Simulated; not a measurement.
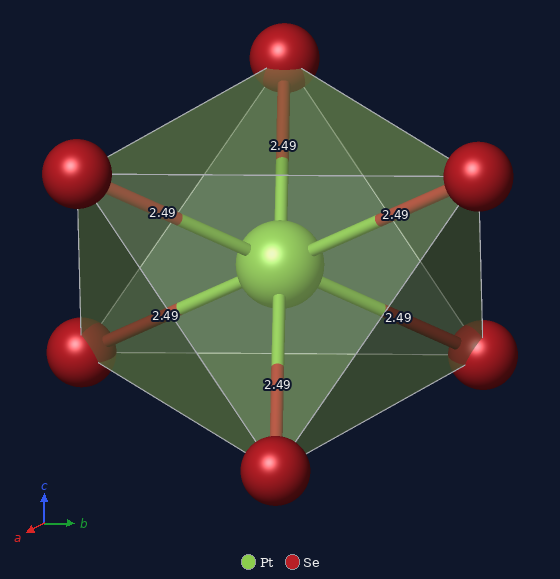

Coordination of Pt in PtSe2 (P-3m1); bond lengths in Å. Shape measures S are computed against regular polyhedra or, for capped shapes, the nearer of the equal-edge and equal-bond forms. Origin: the geometry relaxed at fixed volume with the program, DFT PBE+D3(BJ), scalar-relativistic, plane waves, PAW.

Q: What geometry does the central atom have?

A: PtSe6: a slightly distorted octahedron (coordination number 6, S = 0.71; next best trigonal prism, S = 16.5).

Q: Does the central atom sit at the centroid of its ligands?

A: Yes, to within 0.01 Å; the site symmetry is -3m.

Timing: a run of the PBE+D3(BJ) fixed-volume relaxation behind this (3 atoms in its input) took 1.8 min on one thread of AMD EPYC 7R43 (Zen 3). The host was shared, so the time is rough. The program was a development build.
